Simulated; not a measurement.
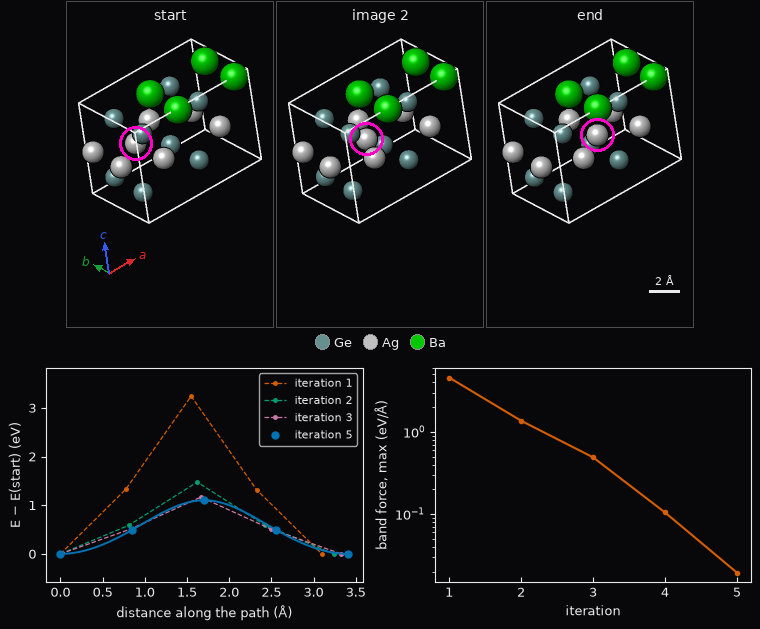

NEB run on a defect cell of composition Ba4Ag7Ge8 with an Ag vacancy (19 atoms in the cell). Images are numbered from 0 (start) to 4 (end). The plot follows the band through its iterations. Style: spheres-only. Shown: the simulation cell (origin moved), slightly off an axis. The moving atom is ringed, with any periodic copies.

Level of theory: DFT, PAW plane waves, PBE.

Input file:
```yaml
crystal:
  lattice:
    - [0.0, 9.08307, 4.3e-07]
    - [9.08307, 0.0, 4.3e-07]
    - [2.27076775, 2.27076775, -5.30011079]
  atoms:
    - { symbol: Ge, position: [0.18628439, 0.19347869, 0.23866661] }
    - { symbol: Ge, position: [0.30595735, 0.30801927, 0.75712763] }
    - { symbol: Ag, position: [0.37280907, 0.12478165, 0.50633055] }
    - { symbol: Ag, position: [0.12059475, 0.37446911, 0.49997389] }
    - { symbol: Ba, position: [-0.00076822, -0.00081039, -0.00363245] }
    - { symbol: Ge, position: [0.18880193, 0.69021692, 0.2388679] }
    - { symbol: Ge, position: [0.31254581, 0.8125659, 0.75985021] }
    - { symbol: Ag, position: [0.37232088, 0.62329999, 0.5027357] }
    - { symbol: Ba, position: [-0.00143121, 0.49616154, 0.00115698] }
    - { symbol: Ge, position: [0.68698934, 0.18726944, 0.24065348] }
    - { symbol: Ge, position: [0.80980074, 0.31559566, 0.7594234] }
    - { symbol: Ag, position: [0.87699957, 0.12248619, 0.50024797] }
    - { symbol: Ag, position: [0.62253669, 0.37430188, 0.49676155] }
    - { symbol: Ba, position: [0.5053824, 0.00365505, -0.00603536] }
    - { symbol: Ge, position: [0.69033716, 0.68763463, 0.2418527] }
    - { symbol: Ge, position: [0.81036379, 0.80874171, 0.76877445] }
    - { symbol: Ag, position: [0.87538365, 0.62881985, 0.49731073] }
    - { symbol: Ag, position: [0.62361342, 0.87720047, 0.49823443] }
    - { symbol: Ba, position: [0.49801339, 0.50052207, -0.00258171] }
kpoints:
  mp_grid: { grid: [2, 2, 3] }
magnetization:
  spin_polarized: false
scf:
  occupations: { method: fermi_dirac, width: 0.1 }
hamiltonian:
  pseudopotentials: { kind: paw }
  xc: pbe
basis:
  ecutwfc: 420
neb:
  images: 3
  relax_end_points: true
  climbing: true
  f_tol: 0.1
  max_iterations: 40
  order_check: false
  final_atoms:
    - { symbol: Ge, position: [0.18628439, 0.19347869, 0.23866661] }
    - { symbol: Ge, position: [0.30595735, 0.30801927, 0.75712763] }
    - { symbol: Ag, position: [0.37280907, 0.12478165, 0.50633055] }
    - { symbol: Ag, position: [0.12059475, 0.37446911, 0.49997389] }
    - { symbol: Ba, position: [-0.00076822, -0.00081039, -0.00363245] }
    - { symbol: Ge, position: [0.18880193, 0.69021692, 0.2388679] }
    - { symbol: Ge, position: [0.31254581, 0.8125659, 0.75985021] }
    - { symbol: Ag, position: [0.37232088, 0.62329999, 0.5027357] }
    - { symbol: Ba, position: [-0.00143121, 0.49616154, 0.00115698] }
    - { symbol: Ge, position: [0.68698934, 0.18726944, 0.24065348] }
    - { symbol: Ge, position: [0.80980074, 0.31559566, 0.7594234] }
    - { symbol: Ag, position: [1.12597291, -0.12041431, 0.49675872] }
    - { symbol: Ag, position: [0.62253669, 0.37430188, 0.49676155] }
    - { symbol: Ba, position: [0.5053824, 0.00365505, -0.00603536] }
    - { symbol: Ge, position: [0.69033716, 0.68763463, 0.2418527] }
    - { symbol: Ge, position: [0.81036379, 0.80874171, 0.76877445] }
    - { symbol: Ag, position: [0.87538365, 0.62881985, 0.49731073] }
    - { symbol: Ag, position: [0.62361342, 0.87720047, 0.49823443] }
    - { symbol: Ba, position: [0.49801339, 0.50052207, -0.00258171] }
```

Run as
```bash
dft run input.yaml --threads 4 --pin off --max-ram 8192MiB --backend cpu --events-out ev --progress --plain --runs-dir out
```

How did the profile develop, and is the result final?

Answer. The run is converged, with reservations. The band converged in 5 iterations. The largest component of the band force went from 4.6 to 0.019 eV/Å. The climbing image converged on the top of the path. Its curvatures weren't checked. The force threshold of 0.1 eV/Å is loose, so the barrier is approximate. The first iteration put the highest image at 3.24 eV. The barrier is about 1.10 eV in both directions, with image 2 at the top; the ends have the same energy.

Limits of the set-up: the periodic images lie only 6.2 Å apart, so the values are limited by the cell's size.

Cost: 9.3 min on 4 threads of Arm Neoverse V1, with other jobs on the host, peak memory 3.2 GiB.
